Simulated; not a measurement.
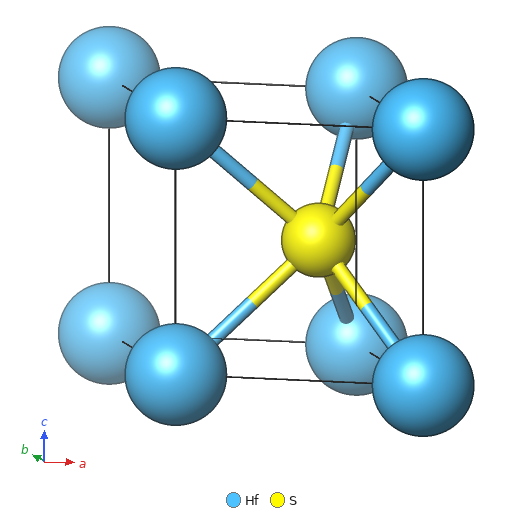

Ball-and-stick model, viewed slightly off an axis. The edges of the simulation cell are marked.

```yaml
crystal:
  lattice:
    - [3.35843, 0.00000, 0.00000]
    - [-1.67921, 2.90848, 0.00000]
    - [0.00000, 0.00000, 3.40749]
  atoms:
    - { symbol: Hf, position: [0.00000, 0.00000, 0.00000] }
    - { symbol: S, position: [0.66667, 0.33333, 0.50000] }
```

Electronic-structure method: DFT PBEsol, scalar-relativistic, plane waves, PAW. Parameters: E_cut = 420 eV, 12×12×12 k-mesh, Gaussian smearing of 0.1 eV, no spin polarisation.

What net charge does each kind of atom have (Bader)?

Answer. Hf +1.34 e; S -1.34 e.

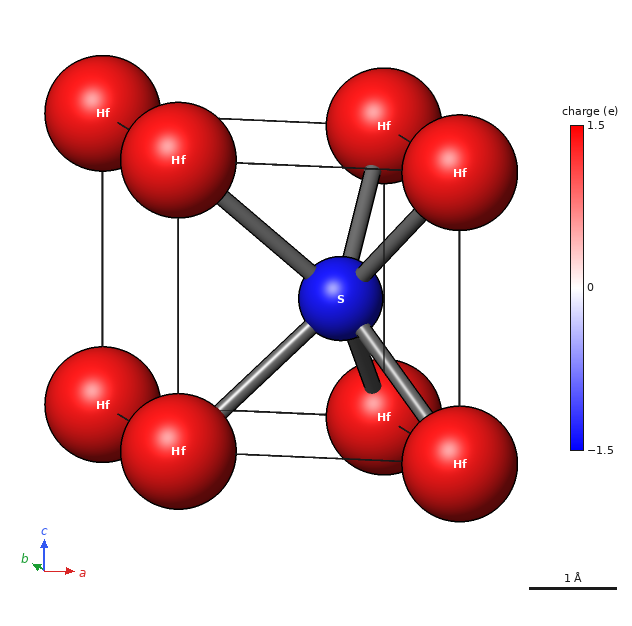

The atoms coloured by those charges.

Provenance: a structure listed in the Materials Project. Earlier steps of the study may have refined or changed the cell and positions. A calculation with the program used it as input.

Timing: the PBEsol single point behind this (2 atoms in its input) needed 40 s on one thread of Arm Neoverse V2, with a peak memory of 0.41 GiB. The host was shared, so the time is rough. The program was a development build.
